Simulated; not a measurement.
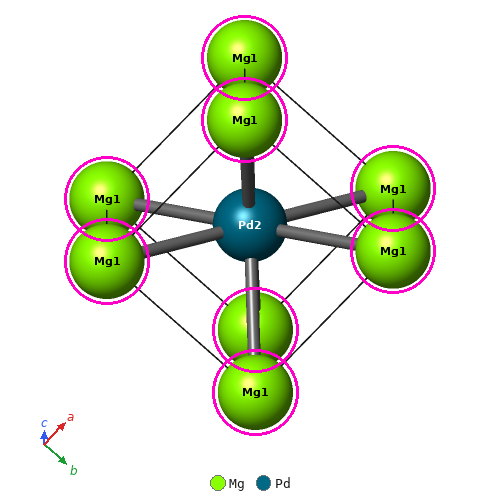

The system is MgPd (Pm-3m, No. 221; 2 atoms in the cell); the picture shows the reference structure. Atom Mg1 is moved over a plane while all other atoms and the cell stay fixed (its periodic images move with it) (x, y and z along the cube axes). First axis: shift of Mg1 along the Cartesian direction [1 1 0]. Second axis: shift of Mg1 along z. The scan uses a 5 × 5 grid; 9 points were computed and 16 follow by symmetry. Points are written as (first, second). Energies are in meV per cell, from the lowest grid point. The reference cell is the one listed in the database, not relaxed at this level. These are results of DFT PBEsol, scalar-relativistic, plane waves, PAW, not measurements. Settings: cutoff 420 eV, k-mesh 16×16×16, gaussian smearing 0.15 eV, no spin polarisation.

Its coordinates:

```xyz
2
Lattice="3.1600 0.0000 0.0000 0.0000 3.1600 0.0000 0.0000 0.0000 3.1600" Properties=species:S:1:pos:R:3 pbc="T T T"
Mg    0.0000    0.0000    0.0000
Pd    1.5800    1.5800    1.5800
```

Range: shift of Mg1 along the Cartesian direction [1 1 0] from −0.2 to 0.2 Å; shift of Mg1 along z from −0.2 to 0.2 Å.

### What will the energy surface look like?

The lowest grid point is at (0.0 Å, 0.0 Å). No other kind of well shows on this grid. The highest grid point, (−0.2 Å, −0.2 Å), lies 180 meV above the lowest. Near the minimum the well is nearly round, with a curvature of about 4.2 eV/Å².

| second ↓, first → | −0.2 | −0.1 | 0.0 | 0.1 | 0.2 |
| --- | --- | --- | --- | --- | --- |
| 0.2 | 180 | 108 | 84 | 108 | 180 |
| 0.1 | 110 | 43 | 21 | 43 | 110 |
| 0.0 | 86 | 21 | 0 | 21 | 86 |
| −0.1 | 110 | 43 | 21 | 43 | 110 |
| −0.2 | 180 | 108 | 84 | 108 | 180 |

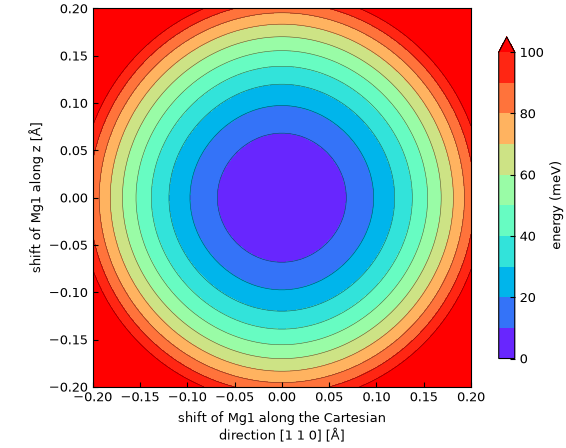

The picture shows filled contours, one colour for all values above the top of the scale. Between grid points the surface is interpolated.
